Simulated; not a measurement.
```cif
data_structure
_symmetry_space_group_name_H-M 'P 1'
_symmetry_Int_Tables_number 1
_cell_length_a 6.6193
_cell_length_b 6.6193
_cell_length_c 6.6193
_cell_angle_alpha 90.000
_cell_angle_beta 90.000
_cell_angle_gamma 90.000
_cell_volume 290.02
loop_
_atom_site_label
_atom_site_type_symbol
_atom_site_fract_x
_atom_site_fract_y
_atom_site_fract_z
_atom_site_occupancy
Cd1 Cd 0.50000 0.50000 0.00000 1
Cd2 Cd 0.00000 0.50000 0.50000 1
Cd3 Cd 0.00000 0.00000 0.00000 1
Cd4 Cd 0.50000 0.00000 0.50000 1
Te1 Te 0.75000 0.75000 0.25000 1
Te2 Te 0.25000 0.75000 0.75000 1
Te3 Te 0.25000 0.25000 0.25000 1
Te4 Te 0.75000 0.25000 0.75000 1
```

Space group F-43m; a structure from a database of computed crystals, not necessarily the ambient phase.

Computed with an electronic-structure code, DFT PBE, scalar-relativistic, plane waves, PAW.

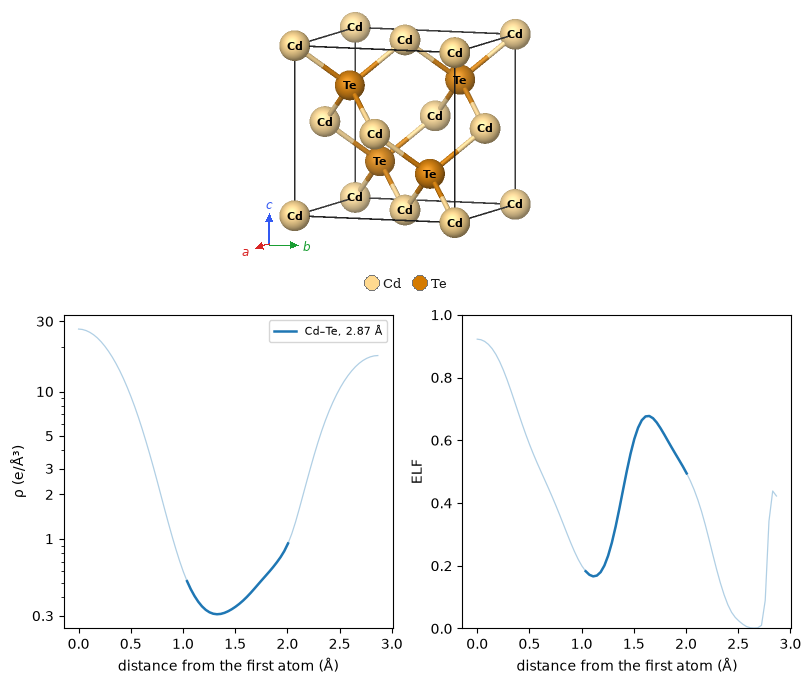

CdTe. Valence pseudo-density and ELF along straight lines between neighbouring atoms. Thin, pale parts lie inside the atomic spheres. The structure is drawn too.

Core electrons are frozen (PAW), and the valence fields are smoothed inside the atomic spheres.

Question: What can be read from the curves?

Answer: Cd–Te (2.87 Å): the density is about 0.32 e/Å³ at the midpoint; the ELF is about 0.50 at the midpoint and 0.15 at its lowest between the atoms.

Time and hardware: the PBE cell relaxation behind this (2 atoms in its input) needed 7.2 s of wall time on 4 threads of AMD EPYC (Zen 3), with a peak memory of 0.49 GiB. Command: `dft run input.yaml --threads 4 --pin off --max-ram 8192MiB --backend cpu --events-out ev --progress --plain --runs-dir out`. The host was shared, so the time is rough. The program was a development build.
